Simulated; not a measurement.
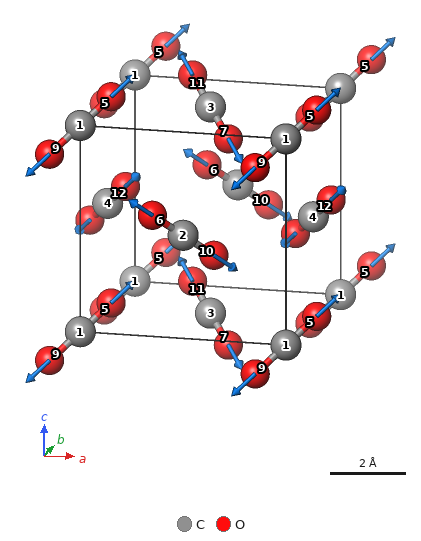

A relaxation of crystalline CO2 (built on the measured structure type). The starting structure is drawn; blue arrows show the displacements (the part carried along by the change of the cell is left out), 20 times their true length.

The picture is a ball-and-stick view of the cell of the calculation, seen slightly off an axis.

These are results of an electronic-structure code, DFT, r2SCAN+rVV10, plane waves, PAW, not measurements.

Input file:
```yaml
crystal:
  lattice:
    - [5.7102880717, 0.0, 0.0]
    - [0.0, 5.7102880717, 0.0]
    - [0.0, 0.0, 5.7102880717]
  atoms:
    - { symbol: C, position: [0.0, 0.0, 0.0] }
    - { symbol: C, position: [0.5, 0.0, 0.5] }
    - { symbol: C, position: [0.5, 0.5, 0.0] }
    - { symbol: C, position: [0.0, 0.5, 0.5] }
    - { symbol: O, position: [0.1181858123, 0.1181858123, 0.1181858123] }
    - { symbol: O, position: [0.3818141877, 0.8818141877, 0.6181858123] }
    - { symbol: O, position: [0.6181858123, 0.3818141877, 0.8818141877] }
    - { symbol: O, position: [0.8818141877, 0.6181858123, 0.3818141877] }
    - { symbol: O, position: [0.8818141877, 0.8818141877, 0.8818141877] }
    - { symbol: O, position: [0.6181858123, 0.1181858123, 0.3818141877] }
    - { symbol: O, position: [0.3818141877, 0.6181858123, 0.1181858123] }
    - { symbol: O, position: [0.1181858123, 0.3818141877, 0.6181858123] }
kpoints:
  mp_grid: { grid: [4, 4, 4] }
hamiltonian:
  xc: r2scan
  dispersion: rvv10
scf:
  occupations: { method: fermi_dirac, width: 0.02 }
relax:
  f_tol: 0.005
  cell: {}
```

**Which element moves most?**

Oxygen: up to 0.046 Å, against 0.000 Å for carbon.

**What did the optimiser do to the structure, and how much energy did it gain?**

After 4 accepted moves (7 points after the start) the energy has fallen by 10.6 meV per atom. The largest force component goes from 0.47 to 0.00017 eV/Å. Pressure: −3.20 GPa at the start and 0.00 GPa at the end. The line search rejected the trial step at point 2 of the run, counted from 0. At 2 points the geometry stayed and the basis and grid were re-selected for the new cell (energy shift of 1.2 meV per atom at most each time). The largest moves relative to the cell, 0.046 Å, are those of 8 atoms (O5, O6, O7, O8 and others). O10 goes along [1 1 −1]. C stays in place. The volume changes by −13.4 %, with a = b = c 5.710 → 5.442 Å (−4.7 %). Among the contacts that change: C1–O5 1.169 → 1.160 Å. The space group stays Pa-3 (No. 205). The run took 6.4 s on 1 × NVIDIA H100 80GB HBM3 with 2 threads of AMD EPYC 7R13 Processor (Zen 3), on a shared host, peak memory 1.3 GiB.
